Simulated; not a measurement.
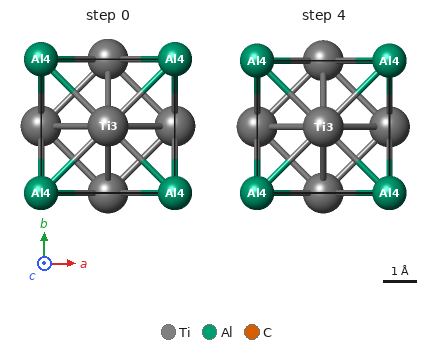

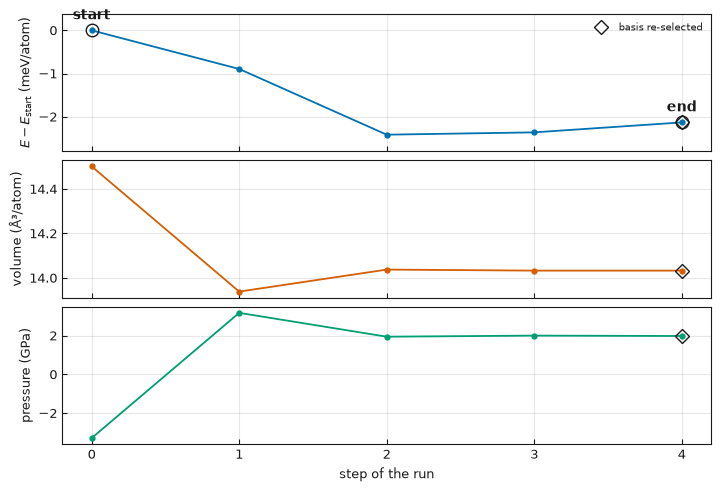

First and last geometry of a relaxation of a crystal of Ti₃AlC (set up in Pm-3m), with the history of the run. Style: ball-and-stick. Shown: the cell of the calculation, along the c axis.

The run lets cell and atoms move.

These are results of an electronic-structure code, Kohn-Sham DFT of a periodic cell, PBEsol, built-in PAW, not measurements.

The input:
```yaml
crystal:
  lattice:
    - [4.16993733, 0.0, 0.0]
    - [0.0, 4.16993733, 0.0]
    - [0.0, 0.0, 4.16993733]
  atoms:
    - { symbol: Ti, position: [0.0, 0.5, 0.5] }
    - { symbol: Ti, position: [0.5, 0.0, 0.5] }
    - { symbol: Ti, position: [0.5, 0.5, 0.0] }
    - { symbol: Al, position: [0.0, 0.0, 0.0] }
    - { symbol: C, position: [0.5, 0.5, 0.5] }
hamiltonian:
  xc: pbesol
  pseudopotentials: { kind: paw }
kpoints:
  mp_grid: { grid: [5, 5, 5] }
scf:
  occupations: { method: fermi_dirac, width: 0.05 }
output:
  forces: true
  stress: true
  eigenvalues: true
relax:
  f_tol: 0.01
  max_steps: 40
  cell: { stress_tol: 0.05, p_target: 2.0 }
```

Launched with:
```bash
dft run input.yaml --threads 2 --pin off --max-ram 5632MiB --backend cpu --events-out ev --progress --plain --runs-dir out
```

Q: What do the curves and the structures tell?

A: It converged. No atom moves by more than 0.005 Å relative to the cell. The drawn cell changes as follows: a = b = c 4.170 → 4.124 Å (−1.1 %); the volume changes by −3.2 %. Some distances before and after: Al–Ti 2.949 → 2.916 Å, Ti–Ti 2.949 → 2.916 Å, C–Ti 2.085 → 2.062 Å. The space group stays Pm-3m (No. 221). Over 3 accepted moves (4 points after the start) the energy falls by 2.1 meV per atom. With the target pressure of 2 GPa, the enthalpy E + pV changes by −8.0 meV per atom. All forces vanish by symmetry, so only the cell relaxes. Pressure: −3.29 GPa at the start and 1.98 GPa at the end. The SCF was repeated once at an unchanged geometry on a basis and grid sized afresh for the cell, which shifted the energy by 0.2 meV per atom at most. Cost: 3.4 s on 2 threads of Arm Neoverse V2, on a shared host, peak memory 0.34 GiB.

| step | E − E(0), meV/atom | pressure, GPa | volume, Å³/atom | note |
| --- | --- | --- | --- | --- |
| 0 | 0.00 | -3.29 | 14.502 |  |
| 1 | -0.89 | 3.17 | 13.938 |  |
| 2 | -2.42 | 1.94 | 14.037 |  |
| 3 | -2.36 | 2.00 | 14.033 |  |
| 4 | -2.13 | 1.98 | 14.033 | same geometry, new basis |
